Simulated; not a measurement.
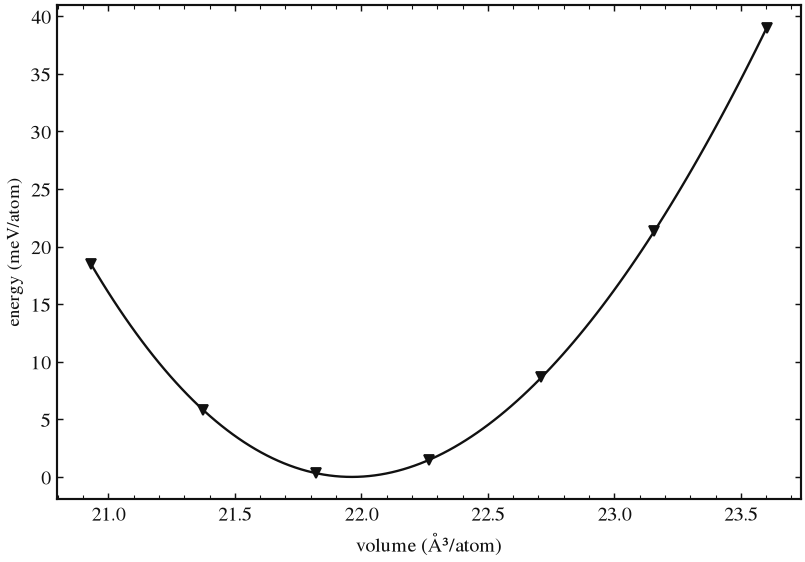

**Figure.** Energy against volume for C, space group P6/mmm (No. 191).

A third-order Birch–Murnaghan fit gives V0 = 21.96 Å³/atom, B0 = 114 GPa and B′ = 3.5. The energy is 18.49 meV/atom at volume 20.93 Å³/atom and 39.02 meV/atom at 23.60 Å³/atom; the lowest computed point is at volume 21.82 Å³/atom (0.32 meV/atom).

Method: all-electron LAPW DFT, no spin polarisation; energies at scaled volumes of the given cell, shape and fractions fixed, counted from the fit's minimum, third-order Birch-Murnaghan fit. Level: LDA.

- k mesh: 12×12×3
- occupations: Fermi–Dirac
- smearing width: 0.05 eV
- potentials: all electron LAPW, scalar relativistic
- program settings: basis error eV/atom 0.001

Cell as given: a = 2.456 Å, b = 2.456 Å, c = 8.524 Å, α = 90.00°, β = 90.00°, γ = 120.00°; 2 atoms.

Keep in mind: the atomic fractions, and in a volume scan the shape, are frozen while scaling, which makes layered, chain and framework solids too stiff.

Cost: the LDA equation of state behind this (2 atoms in its input) needed 40 s of wall time on one thread of AMD EPYC 7R43 (Zen 3). The host was shared, so the time is rough. The program was a development build.
